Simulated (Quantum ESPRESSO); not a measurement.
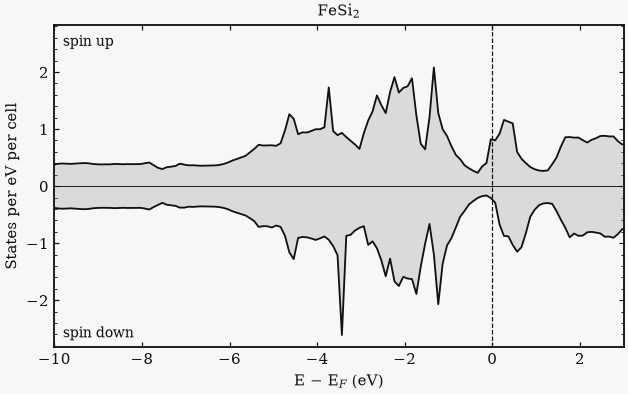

Density of states. Energies are counted from the Fermi level. Spin-down states are drawn negative.

The Quantum ESPRESSO input:

pw.in:
```
&CONTROL
  calculation = 'scf'
  prefix = 'pwscf'
  outdir = './tmp'
  pseudo_dir = './pseudo'
  tprnfor = .true.
  tstress = .true.
  disk_io = 'low'
/
&SYSTEM
  ibrav = 0
  celldm(1) = 8
  nat = 3
  ntyp = 2
  ecutwfc = 56
  ecutrho = 448
  nbnd = 22
  occupations = 'smearing'
  smearing = 'fd'
  degauss = 0.00367493
  nspin = 2
  starting_magnetization(1) = 0.1875
  starting_magnetization(2) = 0
/
&ELECTRONS
  conv_thr = 6d-10
  electron_maxstep = 120
  mixing_beta = 0.3
/
ATOMIC_SPECIES
Fe    55.8450 fe_pbesol_v1.5.uspp.F.UPF
Si    28.0850 si_pbesol_v1.uspp.F.UPF
CELL_PARAMETERS alat
  0.6340031148119   0.0000000000000   0.0000000000000
  0.0000000000000   0.6340031148119   0.0000000000000
  0.0000000000000   0.0000000000000   1.2113144458851
ATOMIC_POSITIONS crystal
Fe     0.0000000000    0.0000000000    0.0000000000
Si     0.5000000000    0.5000000000    0.7300000000
Si     0.5000000000    0.5000000000    0.2700000000
K_POINTS automatic
8 8 4 0 0 0
HUBBARD {ortho-atomic}
U Fe-3d 1.0
```

nscf.in:
```
&CONTROL
  calculation = 'nscf'
  prefix = 'pwscf'
  outdir = './tmp'
  pseudo_dir = './pseudo'
  disk_io = 'low'
/
&SYSTEM
  ibrav = 0
  celldm(1) = 8
  nat = 3
  ntyp = 2
  ecutwfc = 56
  ecutrho = 448
  nbnd = 22
  occupations = 'tetrahedra_opt'
  nspin = 2
  starting_magnetization(1) = 0.1875
  starting_magnetization(2) = 0
/
&ELECTRONS
  conv_thr = 1d-08
  electron_maxstep = 120
  mixing_beta = 0.3
  startingwfc = 'random'
/
ATOMIC_SPECIES
Fe    55.8450 fe_pbesol_v1.5.uspp.F.UPF
Si    28.0850 si_pbesol_v1.uspp.F.UPF
CELL_PARAMETERS alat
  0.6340031148119   0.0000000000000   0.0000000000000
  0.0000000000000   0.6340031148119   0.0000000000000
  0.0000000000000   0.0000000000000   1.2113144458851
ATOMIC_POSITIONS crystal
Fe     0.0000000000    0.0000000000    0.0000000000
Si     0.5000000000    0.5000000000    0.7300000000
Si     0.5000000000    0.5000000000    0.2700000000
K_POINTS automatic
12 12 6 0 0 0
HUBBARD {ortho-atomic}
U Fe-3d 1.0
```

projwfc.in:
```
&PROJWFC
  prefix = 'pwscf'
  outdir = './tmp'
  filpdos = 'p'
  Emin = -1
  Emax = 24
  DeltaE = 0.05
/
```

System: FeSi₂, space group P4/mmm (No. 123), 3 atoms in the cell.

Quantum ESPRESSO 7.5; PBEsol, Fe d U = 1 eV, GBRV 1.5 PBEsol, collinear spin, ferromagnetic start that ends with little or no moment, no spin-orbit coupling, 8×8×4 k mesh in the self-consistent step, 762 eV cutoff, Fermi-Dirac smearing of 0.05 eV.

What is the density of states at the Fermi level?

It is a metal. The density of states is about 1 per eV and cell at the Fermi level (mean within 0.1 eV) and changes fast nearby: within 0.3 eV it runs from 0.47 to 2 per eV and cell.

The density of states was taken with the optimised tetrahedron method. The k mesh is thin for a metal, so its Fermi level is uncertain. The k mesh is thin for a density of states, so fine features aren't converged.

Cost: the Quantum ESPRESSO run behind this (3 atoms in its input) needed 1.9 min of wall time on 2 MPI ranks of Intel Xeon Platinum 8488C (Sapphire Rapids). The host was shared with other jobs, which can slow a run.
